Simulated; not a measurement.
**Geometry relaxation, with input and output: C**

C (R-3m, 2 atoms in the cell), computed with DFT PBE, scalar-relativistic, plane waves, PAW, PAW set soft_1, no spin polarisation.

The structure derives from an entry of the Crystallography Open Database. Figures and captions count atoms from 1; the log counts them from 0 in places.

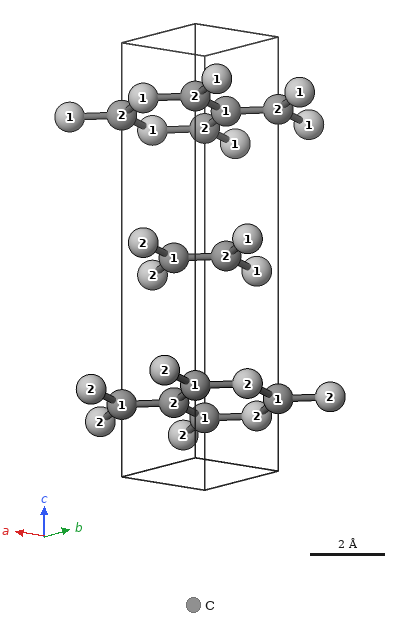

Fig. 1: The structure as given in the input (ball-and-stick view of the cell 3 times as large as that of the calculation, set on its symmetry axes, seen at an oblique angle; neighbours outside the cell are drawn fainter; atoms are numbered from 1 in the order of the input).

Summary:

- outcome: converged
- space group (tolerance 0.01 Å): R-3m (166)
- electrons treated: 8
- free energy: −501.8868 eV
- Fermi energy: 4.722 eV
- gap on the k-point mesh: 0.14 eV
- pressure: 0.01 GPa
- final volume: 22.20 Å³
- largest force (length of the vector) at the end: under 0.001 eV/Å
- final cell: a = 4.448 Å, b = 4.448 Å, c = 4.448 Å, α = 32.20°, β = 32.20°, γ = 32.20°
- hardware: 4 threads of Arm Neoverse V2, 24 GiB of memory available, shared host
- wall time: 5.1 s (CPU time 18 s)
- peak memory: 0.41 GiB

Input:
```yaml
crystal:
  lattice:
    - [1.2332564911, 0.7120209671, 4.2136690793]
    - [-1.2332564911, 0.7120209671, 4.2136690793]
    - [0.0, -1.4240419343, 4.2136690793]
  atoms:
    - { symbol: C, position: [0.1666601572, 0.1666601572, 0.1666601572] }
    - { symbol: C, position: [0.8333398428, 0.8333398428, 0.8333398428] }
basis:
  ecutwfc: 420
kpoints:
  mp_grid: { grid: [18, 18, 18] }
hamiltonian:
  xc: pbe
  pseudopotentials: { kind: paw, paw: { folder: soft_1 } }
scf:
  occupations: { method: gaussian, width: 0.01 }
output:
  forces: true
  stress: true
  eigenvalues: true
  write_density: true
  write_potential: true
  elf: true
  volumetric_format: npy
relax:
  adjacent_minimum: "off"
  f_tol: 0.005
  max_steps: 80
  cell: { stress_tol: 0.05 }
```

Command:
```bash
dft run input.yaml --threads 4 --pin off --max-ram 12288MiB --backend cpu --events-out ev --progress --plain --runs-dir out
```

The program's output:
```
basis.fft_grid_basis auto: the FFT boxes are laid along the combinations [[1, -1, 0], [0, 1, 0], [0, -1, 1]] of the cell's own vectors, 2.467, 4.448 and 2.467 Å long. The dense box has 18×30×18 points. Along the cell's own vectors, as sized, it would have 30×30×30, 2.78 times as many. Of the 12 symmetry operations that the crystal satisfies within crystal.symmetry.tolerance (time reversal apart; of a slab, those that keep its plane) the dense box along the cell's own vectors carries 12, and the one as laid loses 8 of those. basis.fft_grid_basis: typed keeps the cell's own vectors: state it where this run's energies or levels are differenced outside the engine with another run's, or held beside a run that keeps those vectors. Those combinations have planes normal to reciprocal vector 3, as the cell's own vectors have. Each planar average written beside output.write_density, output.write_potential has a row for each plane of the box: 18. The volumetric files lie along those combinations, not along the cell's own vectors: a cube or XSF file states them, and fields.json those of NumPy files.
Engine: dft, aarch64-unknown-linux-gnu
Pseudopotentials: kind: paw
Pseudopotential: C, paw, valence charge 4, recommended cutoff 420 eV (normal), [file]
Functional definition: PBE
  parameter kappa = 0.804
  parameter beta = 0.06672455060314922
  exchange = pbe_x(kappa = kappa, mu = beta*pi^2/3)
  correlation = pbe_c(beta = beta)
Crystal: 2 atoms, lattice volume = 22.200 Å³
Basis set: ecut = 420 eV, 429 PW (Γ), FFT grids on a1−a2, a2, −a2+a3, exchange–correlation on 36×60×36 points (8 copies of the dense FFT grid, shifted against one another)
Bands: 8, of which v1, the nominal top of the filled ones, is band 4 counted from 1 (3 counted from 0)
Symmetry: 12 space group operations
Space group: R-3m (ITA 166), of the structure as read, at distance tolerance 2.8e-5 Å
k-points: 580 of 5832
Non-local potential: C, projectors of the file, l = 0: 2, l = 1: 2, l = 2: 1
PAW form: soft (Blöchl's): semilocal exchange-correlation on the pseudo side does not see the compensation charge
PAW one-centre angular grid: C, 110 points (default); XC on 64 Gauss nodes
Initial density: superposition of atomic densities (chi_scale 0.1, normalization cell)
Initial wavefunctions: pseudopotential atomic-orbital guess
Functional: x = pbe(κ = 0.804, μ = 0.2195149727645171), c = pbe(β = 0.06672455060314922)
SCF iter   1: F=—  HF=-503.019402 eV  |F-HF|=—  |Δ(HF+E_count)|=         —  Δρ=1.14e-1  dr2=2.62e0  ethr=3.10e-3  ⟨swp⟩=5.0  Hψ=33481  notcnv=0
preconditioner: auto → none  [insulator: Δε(μ)=0.091 eV  Ē_g=18.925 eV  σ=0.010 eV  W_gap=1.00  n_scr=2 (ndim 8)  ℏωp=22.3 eV  f_vac=0.121  D(μ)=0.00/eV (n_scr^D=0)  ε∞_Penn≈2.4]
SCF iter   2: F=—  HF=-501.948937 eV  |F-HF|=—  |Δ(HF+E_count)|=    1.07e0  Δρ=4.09e-2  dr2=2.19e-1  ethr=3.10e-3  ⟨swp⟩=2.3  Hψ=13997  notcnv=0
SCF iter   3: F=—  HF=-501.885801 eV  |F-HF|=—  |Δ(HF+E_count)|=   6.31e-2  Δρ=8.15e-3  dr2=4.68e-3  ethr=2.73e-3  ⟨swp⟩=2.7  Hψ=11181  notcnv=0
SCF iter   4: F=—  HF=-501.886737 eV  |F-HF|=—  |Δ(HF+E_count)|=   9.36e-4  Δρ=2.13e-4  dr2=7.02e-6  ethr=5.85e-5  ⟨swp⟩=2.5  Hψ=9338  notcnv=0
SCF iter   5: F=—  HF=-501.886755 eV  |F-HF|=—  |Δ(HF+E_count)|=   1.75e-5  Δρ=8.37e-5  dr2=5.22e-7  ethr=1.25e-9  ⟨swp⟩=11.7  Hψ=37434  notcnv=0
SCF iter   6: F=-501.886755 eV  HF=-501.886755 eV  |F-HF|=2.58e-9  |Δ(HF+E_count)|=   4.72e-7  Δρ=8.78e-6  dr2=8.51e-9  ethr=1.25e-9  ⟨swp⟩=9.4  Hψ=32398  notcnv=0
SCF 1 converged in 6 iterations: F = -501.886755 eV  dr2 = 8.51e-9
  greatest PAW one-centre occupation: 0.673 electrons in one spin orbital (limit 2), on the C atom at site 1 (counted from 0), in its partial waves of l = 0
relax step   1: F+E_penalty+E_count = -501.88675504 eV  Δ(F+E_penalty+E_count) = +0.000e0 eV  max|allowed force component| = 1.273e-4 eV/Å  Δτ_max = 0.0000 Å  P = +0.008 GPa  Ω = 22.200 Å³  (6 SCF iters, dr2 threshold 1.00e-7 eV, accepted)
Initial density: handed on by an earlier stage of this run
Initial wavefunctions: pseudopotential atomic-orbital guess (no wavefunctions were taken with the density)
iter 1 solved again at ethr=8.97e-8 eV; its pass at ethr=3.10e-3 eV (dr2=7.18e-6 eV) is discarded
SCF iter   1: F=—  HF=-501.886740 eV  |F-HF|=—  |Δ(HF+E_count)|=         —  Δρ=8.80e-6  dr2=8.69e-9  ethr=8.97e-8  ⟨swp⟩=3.1  Hψ=47750  notcnv=0
preconditioner: auto → none  [insulator: Δε(μ)=0.144 eV  Ē_g=17.888 eV  σ=0.010 eV  W_gap=1.00  n_scr=2 (ndim 8)  ℏωp=22.3 eV  f_vac=0.229  D(μ)=0.00/eV (n_scr^D=0)  ε∞_Penn≈2.6]
SCF iter   2: F=—  HF=-501.886755 eV  |F-HF|=—  |Δ(HF+E_count)|=   1.51e-5  Δρ=3.77e-6  dr2=1.45e-9  ethr=1.09e-10  ⟨swp⟩=3.0  Hψ=9177  notcnv=0
SCF iter   3: F=—  HF=-501.886755 eV  |F-HF|=—  |Δ(HF+E_count)|=  7.55e-10  Δρ=7.17e-7  dr2=4.63e-11  ethr=1.81e-11  ⟨swp⟩=2.0  Hψ=5684  notcnv=0
SCF iter   4: F=-501.886755 eV  HF=-501.886755 eV  |F-HF|=6.71e-12  |Δ(HF+E_count)|=  1.40e-11  Δρ=8.65e-8  dr2=7.17e-13  ethr=1.00e-12  ⟨swp⟩=5.9  Hψ=17359  notcnv=0
SCF 2 converged in 4 iterations: F = -501.886755 eV  dr2 = 7.17e-13
relax step   2: F+E_penalty+E_count = -501.88675504 eV  Δ(F+E_penalty+E_count) = -1.081e-9 eV  max|allowed force component| = 1.236e-4 eV/Å  Δτ_max = 0.0000 Å  P = +0.009 GPa  Ω = 22.200 Å³  stress off target by 3.93e-2 GPa  SCF on the basis re-selected at this cell (its energy is not comparable with the rows above)  (4 SCF iters)
```

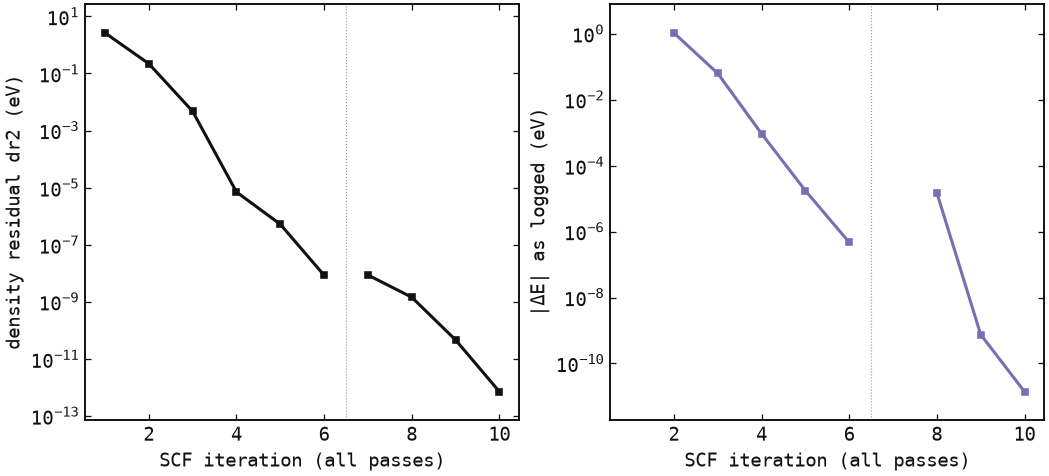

Fig. 2: Convergence of the self-consistent field: density residual dr2 and size of the energy change against the SCF iteration. The dotted lines part the SCF passes of the relaxation: geometry steps, rejected trials and re-solves on a re-selected basis. The passes take 6 and 4 iterations.

```
basis re-selected at this cell: Δ(F+E_penalty+E_count) = -1.081e-9 eV, ΔP = +0.001 GPa vs the last step (what re-selecting the basis moved, of the pressure what is left beyond the Pulay correction that the steps carried, after the strain that the cell walked since its last selection, with what the two solves' SCF thresholds leave and, on support functions, any second-order correction that the steps lacked; it is no measure of the basis error at this ecutwfc). This SCF's stress stands 3.93e-2 GPa from its target on what of the cell is left free (relax.cell.stress_tol is 5.00e-2 GPa) and its largest allowed force component is 1.24e-4 eV/Å (relax.f_tol is 5.00e-3 eV/Å): within both
SCF converged after 4 iterations
Free energy (F): -501.886755 eV
Harris-Foulkes:  -501.886755 eV  (|F-HF|=6.71e-12)
Internal energy: -501.886755 eV  (E = F + TS)
E sigma→0 (E₀):  -501.886755 eV
Fermi energy:    4.721910 eV
--- Per-component energies (eV) ---
  E_band       = -35.393279
  E_kinetic    = 176.852548
  E_local      = -431.813534  (includes V_loc(G=0)·N_el)
  E_nonlocal   = 46.853626
  E_hartree    = 151.968386
  E_xc         = -93.848350
  E_vxc        = -115.552494  (∫ρ·V_xc dr)
  E_paw        = -200.186461  (= ΣΔE_a)
  E_vpaw       = -15.670224  (= ΣTr[D̂ρ^β])
  E_aug_tail   = 0.000033  (compensation charges beyond the density's cutoff)
  E_ewald      = -151.713003
  E_smearing   = -0.000000  (= −TS)
  E_closure    = 0.000000  (closes the sum)
  Σ components = -501.886755   (vs F -501.886755, Δ=0.00e0)
--- Forces (eV/Å), atoms counted from 1 ---
  atom   1  C     -0.00000000    -0.00000000     0.00012359
  atom   2  C      0.00000000     0.00000000    -0.00012359
  max |Σ_I F_I| component: 2.71e-20 eV/Å
--- Stress (GPa, compression-positive) ---
       -0.006421       0.000000       0.000000
        0.000000      -0.006421      -0.000000
        0.000000      -0.000000       0.039268
  P = ⅓ Tr σ = 0.0088 GPa (0.088 kbar)
--- Band table (eV; the first three rows and the last of 580) ---
  k-point 0: bands = ["-14.8171", "-2.6281", "1.6805", "1.6805", "7.8407", "13.0515", "13.0515", "16.1013"]
  k-point 1: bands = ["-14.7441", "-2.5438", "1.3827", "1.5242", "7.9433", "13.0909", "13.3650", "15.8471"]
  k-point 2: bands = ["-14.5252", "-2.2919", "0.5646", "1.1085", "8.2512", "13.1329", "14.2488", "15.1249"]
  k-point 579: bands = ["-14.7769", "-3.1491", "1.6798", "1.6798", "11.2492", "13.0455", "13.0455", "15.4288"]
--- Relaxed structure (1 steps of the walk, 1 accepted, 1 SCFs on fresh bases) ---
  F+E_penalty+E_count = -501.88675504 eV   max|allowed force component| = 1.236e-4 eV/Å   (the final SCF, on the basis selected at the relaxed cell)
  cell:  # Å, volume = 22.2003 Å³
    - [1.2332564911146318, 0.7120209671082189, 4.213669079302816]
    - [-1.2332564911146318, 0.7120209671082189, 4.213669079302816]
    - [0.0, -1.4240419342664379, 4.213669079294367]
  atoms:
    - { symbol: C, position: [0.1666601572, 0.1666601572, 0.16666015719999996] }
    - { symbol: C, position: [0.8333398428000001, 0.8333398428000001, 0.8333398428] }
```

Trajectory as extended XYZ (Å, eV, eV/Å), 2 frames, from step=1 to step=2:
```
2
Lattice="1.2333 0.7120 4.2137 -1.2333 0.7120 4.2137 0.0000 -1.4240 4.2137" Properties=species:S:1:pos:R:3:forces:R:3 step=1 energy=-501.88675 pressure_GPa=0.01
C     0.0000    0.0000    2.1068    0.0000   0.0000   0.0001
C     0.0000    0.0000   10.5343    0.0000   0.0000  -0.0001
2
Lattice="1.2333 0.7120 4.2137 -1.2333 0.7120 4.2137 0.0000 -1.4240 4.2137" Properties=species:S:1:pos:R:3:forces:R:3 step=2 energy=-501.88675 pressure_GPa=0.01
C     0.0000    0.0000    2.1068    0.0000   0.0000   0.0001
C     0.0000    0.0000   10.5343    0.0000   0.0000  -0.0001
```

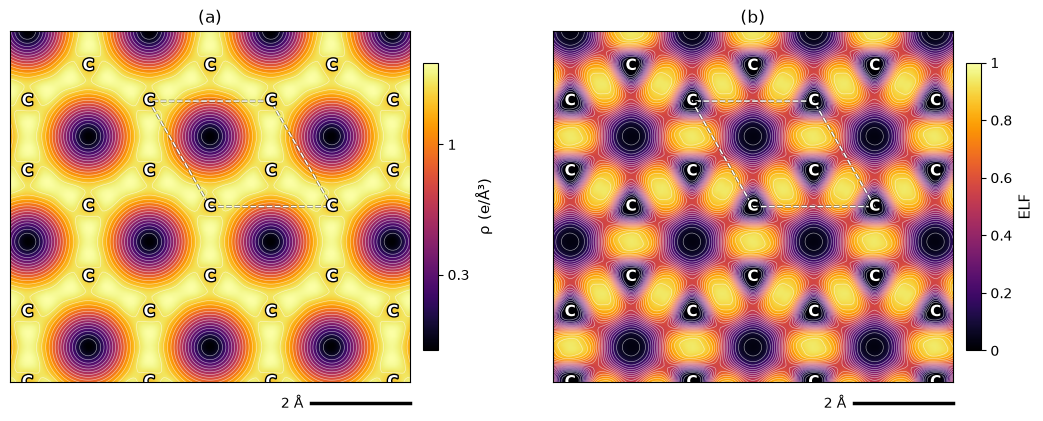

Fig. 3: (a) valence charge density (pseudo); (b) electron localisation function on the (001) plane of the conventional cell. The section cuts through C sites. Away from the nuclei the density in this plane falls to 0.15 e/Å³ at its lowest. In a PAW calculation such maps are meaningful between the atoms, not at the nuclei.

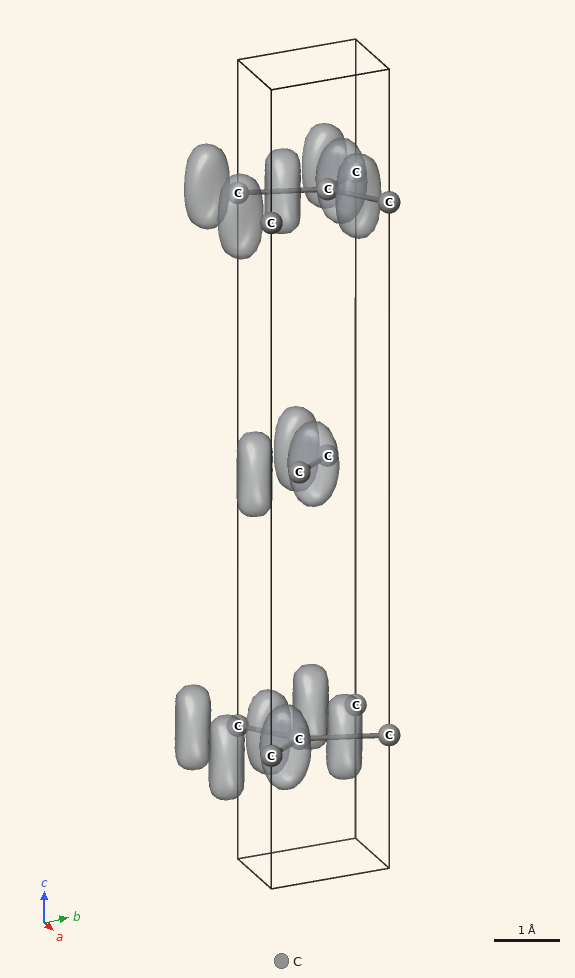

Fig. 4: Isosurface of the electron localisation function at 0.8 (grey), seen slightly off an axis. Only the valence region is drawn (cores and ρ < 0.01 e/Å³ removed). Sticks mark near contacts. The outline is the cell set on symmetry axes.

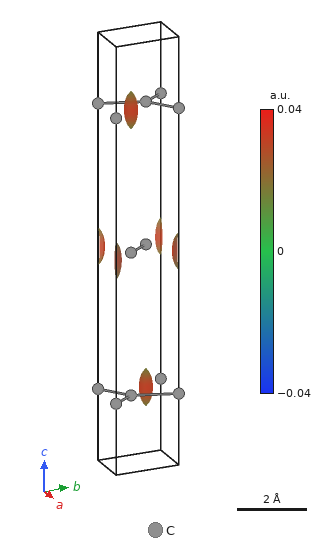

Fig. 5: Non-covalent interaction (NCI) plot: the surface where the reduced density gradient is 0.5, for densities under 0.05 a.u., coloured by sign(λ₂)ρ; seen slightly off an axis. The outline is the cell set on symmetry axes.
